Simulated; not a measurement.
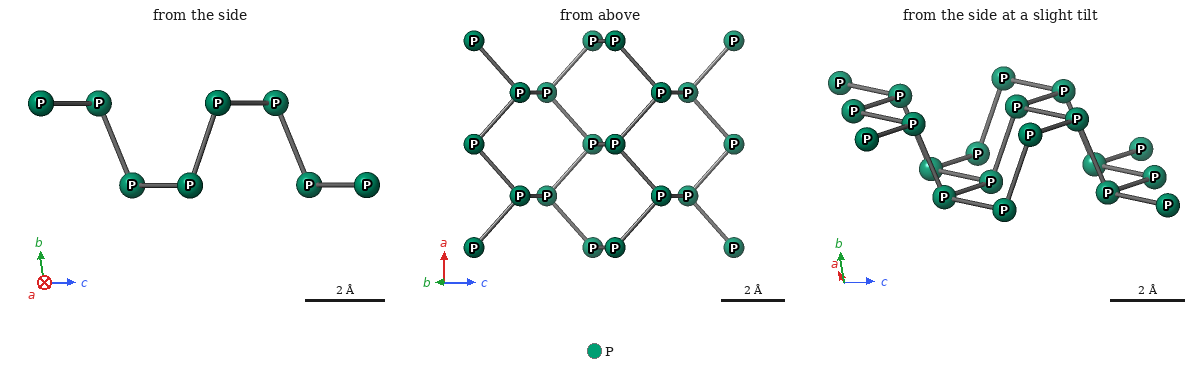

A ball-and-stick picture of a periodic sheet, seen from the side, from above and from the side at a slight tilt. The surface normal points up in side views; the vacuum is left out. 2×1 cells are drawn in the plane, with atoms at the edges repeated.

The cell holds 8 P.

> What height do the atoms span?

About 2.1 Å from the lowest to the highest atom.

> Count the planes and say what each contains, starting at the top.

Two planes: P / P.

> How do the atoms link up?

Each P atom is coordinated by three P in a trigonal pyramidal arrangement at about 2.2 Å. The contacts within bonding distance build P layers parallel to the surface.

The initial geometry was a structure listed in the Materials Project. The crystal was then opened or pressed together across a cut. An electronic-structure calculation with the program was run on it.

The PBEsol single point behind this (8 atoms in its input) took 18 s of wall time on 2 threads of Arm Neoverse V1, with a peak memory of 1.1 GiB. The host was shared with other jobs. The program was a development build.
